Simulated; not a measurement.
Read the following structure.

```
Hf S
1.0
     3.65141    0.00000    0.00000
    -1.82571    3.16222    0.00000
     0.00000    0.00000   14.85734
Hf S
2 2
Direct
  0.00000 0.00000 0.26923
  0.00000 0.00000 0.73077
  0.33333 0.66667 0.36661
  0.66667 0.33333 0.63339
```

Q: Before looking at a picture, describe the arrangement of atoms.

A: It has the composition HfS. The cell has 4 atoms, namely 2 Hf, 2 S. The Hf atoms are each bonded to three S in a trigonal pyramidal arrangement at 2.56 Å. S bonds to three Hf in a trigonal pyramidal arrangement at 2.56 Å. Some metal-metal contacts may not be counted. The contacts within bonding distance build HfS layers parallel to (001).

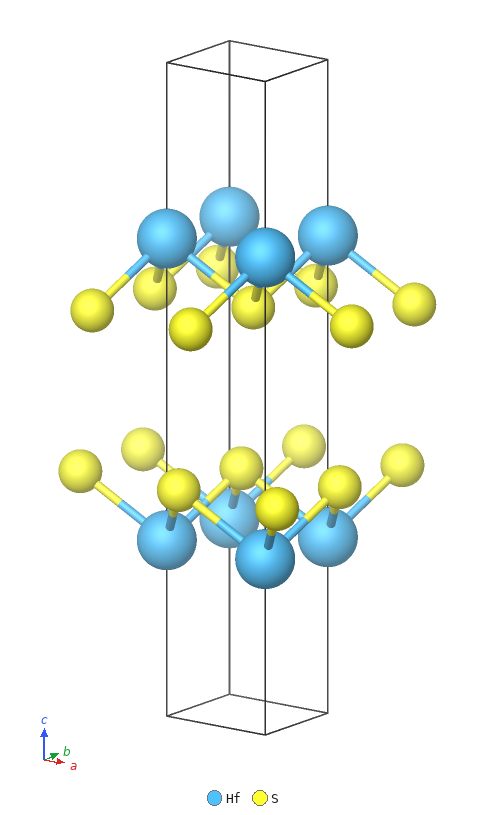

Crystal structure, ball-and-stick style, seen slightly off an axis. The simulation cell is outlined; an atom on or near a face, edge or corner is repeated at each equivalent position. Some neighbours outside the box are added. Colours: hafnium blue, sulfur yellow.

Starting structure: a structure based on an entry of the Materials Project, from which, or from its relaxed cell, a slab was cut. Earlier steps of the study, as a rule a relaxation of our own, may have changed the cell and positions, so they can lie some per cent off the listed ones. An electronic-structure calculation with the program was run on it.

At this level of theory the run's own cell isn't at rest (forces up to 1.3 eV/Å), so its distances can differ from those at equilibrium, the more so the softer the solid.

Timing: the PBE single point behind this (4 atoms in its input) needed 4.9 s on one thread of Intel Xeon at 2.7 GHz, with a peak memory of 0.44 GiB. The command was `dft run input.yaml --threads 1 --pin off --max-ram 2560MiB --backend cpu --events-out ev --progress --plain --runs-dir out`. The host was shared, and the program was a development build.
